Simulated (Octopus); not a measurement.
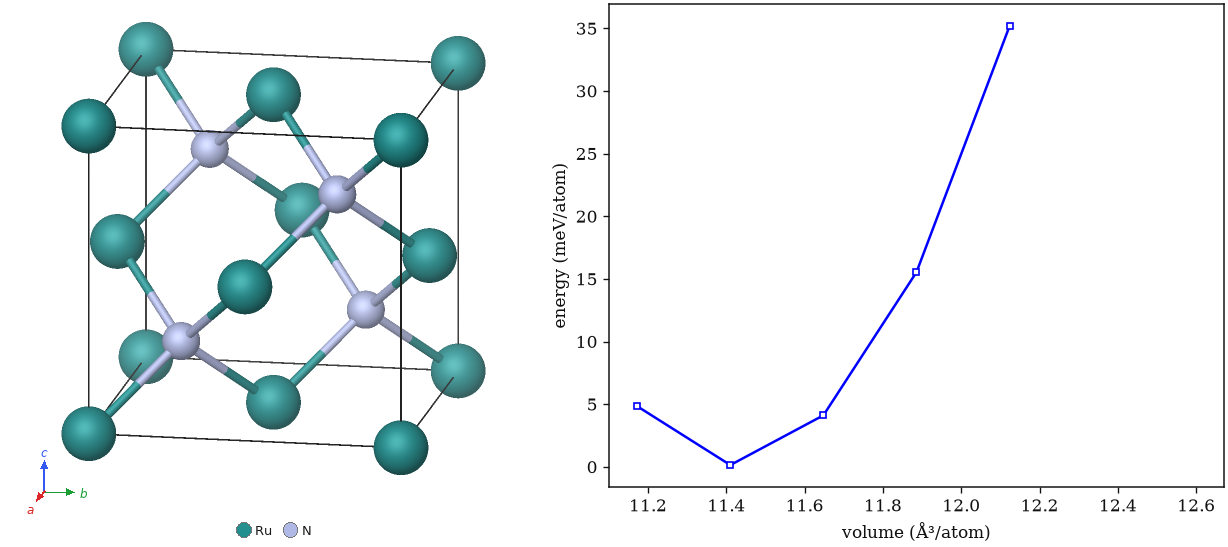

The plot gives the computed energy against volume for RuN, space group F-43m (No. 216). The conventional cell is drawn beside the plot.

Starting cell:
```yaml
crystal:
  lattice:
    - [0.00000, 2.28214, 2.28214]
    - [2.28214, 0.00000, 2.28214]
    - [2.28214, 2.28214, 0.00000]
  atoms:
    - { symbol: Ru, position: [0.00000, 0.00000, 0.00000] }
    - { symbol: N, position: [0.25000, 0.25000, 0.25000] }
```

How it was computed, with Octopus 16.4: DFT on a real-space grid with pseudopotentials, no spin polarisation; energies at scaled volumes of the given cell, shape and fractions fixed, counted from the fit's minimum, third-order Birch-Murnaghan fit. Level: PBEsol.

- k mesh: 10×10×10
- occupations: Fermi–Dirac
- smearing width: 0.05 eV
- potentials: pseudodojo_pbesol
- program settings: grid points 25,25,25

The points at volume 12.36 Å³/atom and 12.60 Å³/atom are left out of the plot. What values does the calculation give there?

```
volume (Å³/atom)  energy (meV/atom)
           12.36              60.13
           12.60              90.82
```

Time and hardware: 8 timed runs behind this (PBEsol equation of state; inputs of 2 atoms) took 3.9 to 30 min of wall time each (median 4.3 min), on one thread of Arm Neoverse V2. The hosts were shared, so the times are rough.
